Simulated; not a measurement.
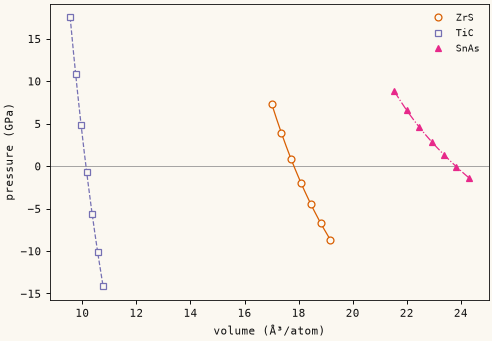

The picture above shows the pressure against volume, with one curve for each compound, for SnAs, TiC and ZrS (all in space group Fm-3m (No. 225)).

How it was computed, with an electronic-structure code: plane-wave DFT, no spin polarisation; energies at scaled volumes of the given cell, shape and fractions fixed, counted from the fit's minimum, third-order Birch-Murnaghan fit. Level: r2SCAN.

```tsv
setting	value
occupations	Fermi–Dirac
smearing width	0.05 eV
potentials	built-in PAW
wave cutoff	500 eV
density cutoff	2000 eV
```

Settings that differ: ZrS: k mesh 9×9×9; TiC: k mesh 11×11×11; SnAs: k mesh 8×8×8.

> Order the curves by fitted equilibrium volume, smallest first.

TiC 10.133, ZrS 17.824, SnAs 23.807 Å³/atom.

> Order the curves by fitted bulk modulus, smallest first.

SnAs 68.8, ZrS 140.0, TiC 262.4 GPa.

The computed values:

ZrS:
```csv
volume (Å³/atom),pressure (GPa)
17.00,7.33
17.36,3.88
17.73,0.78
18.09,-1.99
18.45,-4.47
18.81,-6.69
19.17,-8.67
```

TiC:
```csv
volume (Å³/atom),pressure (GPa)
9.55,17.53
9.75,10.85
9.95,4.81
10.16,-0.65
10.36,-5.60
10.56,-10.08
10.77,-14.13
```

SnAs:
```csv
volume (Å³/atom),pressure (GPa)
21.54,8.79
22.00,6.55
22.46,4.59
22.92,2.87
23.38,1.33
23.84,-0.08
24.29,-1.37
```

Timing: 3 timed runs behind this (r2SCAN equation of state; inputs of 2 atoms) took 11 to 14 s of wall time each, on 2 threads of various AMD EPYC and Intel Xeon processors. The hosts were shared with other jobs. The program was a development build.
